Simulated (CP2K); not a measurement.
**Energy of Ru along an even scaling of the cell**

System: Ru (2 atoms in the cell).
Method: Kohn-Sham DFT of a periodic cell, PBEsol, GTH-PBE with UZH-TZVP basis, no spin polarisation (CP2K 2026.2).

The 6 runs differ only in the geometry, by an even scaling of the cell at fixed fractional positions. The structure derives from an entry of the Crystallography Open Database.

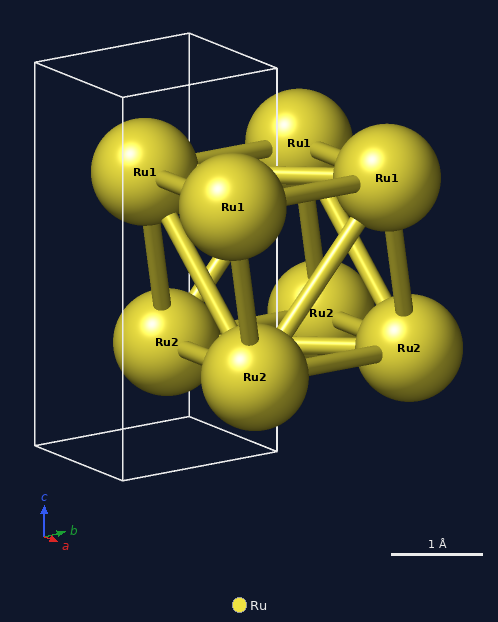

Figure 1. The structure of run 4 (ball-and-stick view of the cell of the calculation, repeated 2 × 2 × 1, seen slightly off an axis; atoms are numbered from 1 in the order of the input).

## Input of run 4
```
&GLOBAL
  PROJECT ru_eos
  RUN_TYPE ENERGY_FORCE
  PRINT_LEVEL LOW
&END GLOBAL
&FORCE_EVAL
  METHOD QS
  STRESS_TENSOR ANALYTICAL
  &DFT
    BASIS_SET_FILE_NAME BASIS_MOLOPT_UZH
    POTENTIAL_FILE_NAME POTENTIAL_UZH
    WFN_RESTART_FILE_NAME previous-RESTART.kp
    &MGRID
      CUTOFF 450
      REL_CUTOFF 60
      NGRIDS 5
    &END MGRID
    &QS
      METHOD GPW
      EPS_DEFAULT 1.0E-10
    &END QS
    &KPOINTS
      SCHEME MONKHORST-PACK 11 11 6
      GAMMA_CENTERED T
      SYMMETRY T
      SYMMETRY_BACKEND SPGLIB
    &END KPOINTS
    &SCF
      SCF_GUESS RESTART
      EPS_SCF 1.0E-6
      MAX_SCF 100
      ADDED_MOS 16
      CHOLESKY OFF
      EPS_EIGVAL 1.0E-7
      &DIAGONALIZATION ON
        ALGORITHM STANDARD
      &END DIAGONALIZATION
      &MIXING ON
        METHOD BROYDEN_MIXING
        ALPHA 0.4
        BETA 1.5
        NBUFFER 8
      &END MIXING
      &SMEAR ON
        METHOD FERMI_DIRAC
        ELECTRONIC_TEMPERATURE 580.23
      &END SMEAR
    &END SCF
    &XC
      &XC_FUNCTIONAL
        &GGA_X_PBE_SOL
        &END GGA_X_PBE_SOL
        &GGA_C_PBE_SOL
        &END GGA_C_PBE_SOL
      &END XC_FUNCTIONAL
    &END XC
    &PRINT
      &KPOINTS ON
      &END KPOINTS
      &MULLIKEN ON
      &END MULLIKEN
      &MO ON
        ENERGIES T
        OCCUPATION_NUMBERS T
        &EACH
          QS_SCF 0
        &END EACH
        ADD_LAST NUMERIC
      &END MO
    &END PRINT
  &END DFT
  &SUBSYS
    &CELL
      ABC 2.7237197275 2.7237197276 4.3102577801
      ALPHA_BETA_GAMMA 90.0000000000 90.0000000000 119.9999999999
      PERIODIC XYZ
    &END CELL
    &COORD
      SCALED
      Ru  0.6666666667 0.3333333333 0.7500000000
      Ru  0.3333333333 0.6666666667 0.2500000000
    &END COORD
    &KIND Ru
      BASIS_SET TZVP-MOLOPT-PBE-GTH-q16
      POTENTIAL GTH-PBE-q16
    &END KIND
    &PRINT
      &ATOMIC_COORDINATES ON
      &END ATOMIC_COORDINATES
      &CELL ON
      &END CELL
      &SYMMETRY ON
      &END SYMMETRY
    &END PRINT
  &END SUBSYS
  &PRINT
    &FORCES ON
    &END FORCES
    &STRESS_TENSOR ON
    &END STRESS_TENSOR
  &END PRINT
&END FORCE_EVAL
```

Command:
```bash
OMP_NUM_THREADS=1 cp2k.psmp -i ru_eos.inp -o ru_eos.out
```

Run 3 has the same physical settings and fractional positions; its lattice vectors (Å) are:
```
   2.687640    0.000000    0.000000
  -1.343820    2.327564    0.000000
   0.000000    0.000000    4.253162
```

## Results, with one run withheld

```tsv
run	volume per atom (Å³)	free energy per atom, from the lowest run given (meV)	pressure (GPa)
1	12.760	33.18	21.28
2	13.032	4.87	12.30
3	13.303	?	?
4	13.846	0.00	−9.12
5	14.118	20.30	−14.73
6	14.389	49.56	−19.70
```

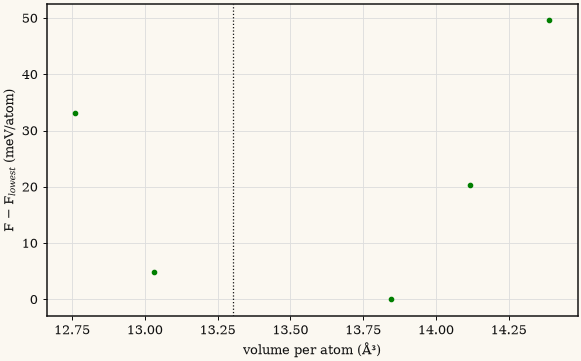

Figure 2. Free energy per atom of the runs given; the dotted line marks run 3.

Fit the runs given and predict run 3.

A cubic polynomial in V^(−2/3) (the Birch–Murnaghan form), fitted to the 5 runs given, misses them by at most 0.02 meV per atom. With x = V^(−2/3) − 0.17547 Å⁻², it reads F = −9.5924 − 2563.2 x + 1.0453e+06 x² + 2.3e+06 x³ (meV per atom). At run 3 it gives −9.02 meV per atom, and the run itself gives −9.05. The slope of the fit gives a pressure −dF/dV of 4.31 GPa there, and the run prints 4.31 GPa. The fit has its minimum at 13.464 Å³ per atom, where V d²F/dV² gives 348 GPa. Cell shape and fractional positions are held, so this is the stiffness under even scaling; the relaxed bulk modulus wasn't computed.

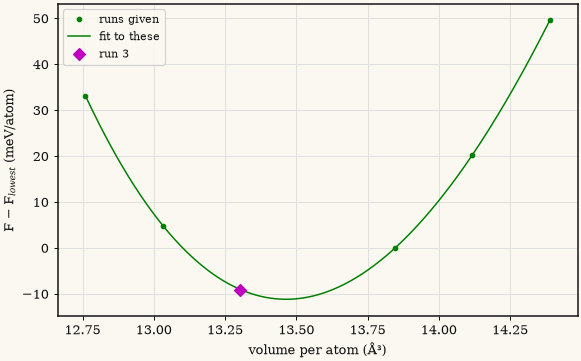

Figure 3. The fit and the withheld run.

## Some lines of the output (run 3)
```
[...]
 CELL| Volume [angstrom^3]:                                            26.606308
 CELL_REF| Volume [angstrom^3]:                                        26.606308
                        Smear method:                                FERMI_DIRAC
  Step     Update method      Time    Convergence         Total energy    Change
  Fermi energy:                                                 0.70180602162174
  Total energy:                                              -188.20600553219805
  Total energy (extrapolated to T->0):                       -188.20571200176590
 MO| E(Fermi):            0.701806 a.u.         19.097113 eV
```

Cost: 6 timed runs behind this (PBEsol single point; inputs of 2 atoms) needed 97 s to 2.1 min of wall time each (median 1.7 min), on one thread of Arm Neoverse V1. The hosts were shared with other jobs, which can slow a run.
